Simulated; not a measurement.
Input

```
crystal:
  lattice:
    - [3.7149867674, -2.1448486102, -3.2793763047]
    - [0.0, 4.2896972204, -3.2793763047]
    - [10.4019629487, 2.5738183322, 3.9352515655]
  atoms:
    - { symbol: In, position: [0.2174095352, 0.7267210966, 0.6366394517] }
    - { symbol: In, position: [0.6174095352, 0.7267210966, 0.1366394517] }
    - { symbol: In, position: [-0.4174095352, 0.2732789034, 0.8633605483] }
    - { symbol: In, position: [-0.0174095352, 0.2732789034, 0.3633605483] }
    - { symbol: P, position: [0.0409230155, 0.2052891165, 0.8973554417] }
    - { symbol: P, position: [0.4409230155, 0.2052891165, 0.3973554417] }
    - { symbol: P, position: [-0.5125952369, 0.7588073689, 0.8973554417] }
    - { symbol: P, position: [-0.1125952369, 0.7588073689, 0.3973554417] }
    - { symbol: P, position: [-0.291187936, 0.2052891165, 0.6205963156] }
    - { symbol: P, position: [0.108812064, 0.2052891165, 0.1205963156] }
    - { symbol: P, position: [-0.2409230155, 0.7947108835, 0.6026445583] }
    - { symbol: P, position: [0.1590769845, 0.7947108835, 0.1026445583] }
    - { symbol: P, position: [0.091187936, 0.7947108835, 0.8794036844] }
    - { symbol: P, position: [0.491187936, 0.7947108835, 0.3794036844] }
    - { symbol: P, position: [0.3125952369, 0.2411926311, 0.6026445583] }
    - { symbol: P, position: [0.7125952369, 0.2411926311, 0.1026445583] }
basis:
  ecutwfc: 420
kpoints:
  mp_grid: { grid: [7, 7, 4] }
hamiltonian:
  xc: pbesol
scf:
  occupations: { method: gaussian, width: 0.15 }
output:
  forces: true
  stress: true
  eigenvalues: true
  write_density: true
  write_potential: true
  elf: true
  volumetric_format: npy
```

Command:

```sh
dft run input.yaml --threads 2 --pin off --max-ram 5120MiB --backend cpu --events-out ev --progress --plain --runs-dir out
```

Below, planes, directions and counts refer to the conventional cell (a = 5.40 Å, b = 5.40 Å, c = 10.91 Å, α = 86.67°, β = 81.27°, γ = 86.95°).

Space group P-1; not relaxed (largest force 0.9 eV/Å).

Theory: DFT PBEsol, scalar-relativistic, plane waves, PAW.

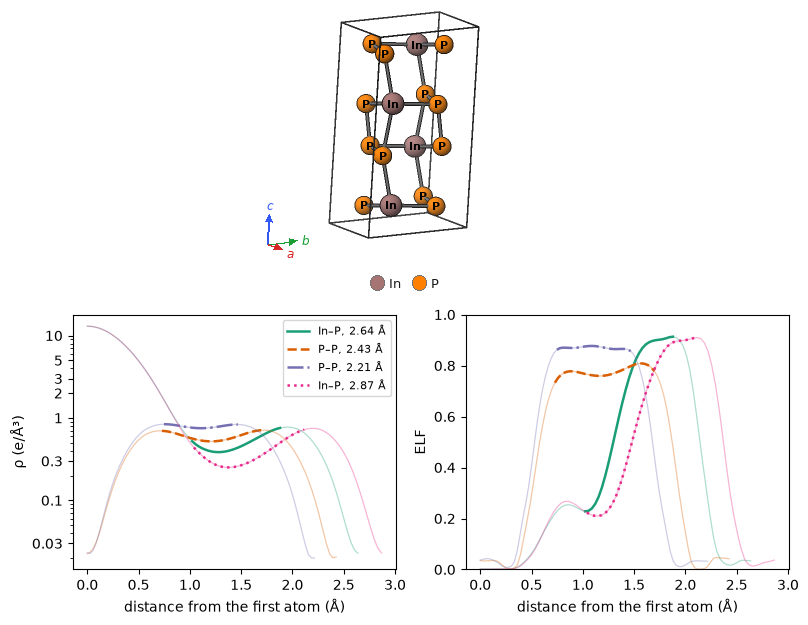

InP$_{3}$. Valence pseudo-density and electron localisation function along straight lines between neighbouring atoms. Thin, pale parts lie inside the atomic spheres. The structure is drawn too.

Core electrons are frozen (PAW), and the valence fields are smoothed inside the atomic spheres.

Question: What can be read from the curves?

Answer: In–P (2.64 Å): ρ is about 0.39 e/Å³ halfway; the ELF peaks at about 0.90 in the valence shell of P, 0.8 Å from its nucleus, and is about 0.55 at the midpoint.
P–P (2.43 Å): ρ at the midpoint is about 0.52 e/Å³; the ELF peaks at about 0.80 between the atoms.
P–P (2.21 Å): the density is about 0.75 e/Å³ at the midpoint; the ELF peaks at about 0.90 between the atoms.
In–P (2.87 Å): ρ at the midpoint is about 0.25 e/Å³; the ELF peaks at about 0.90 in the valence shell of P, 0.8 Å from its nucleus, and drops to about 0.20 between the two atoms.

Run time: the PBEsol single point behind this (16 atoms in its input) needed 51 s on 2 threads of Intel Xeon 6975P-C (Granite Rapids), with a peak memory of 1.6 GiB. The host was shared, and the program was a development build.
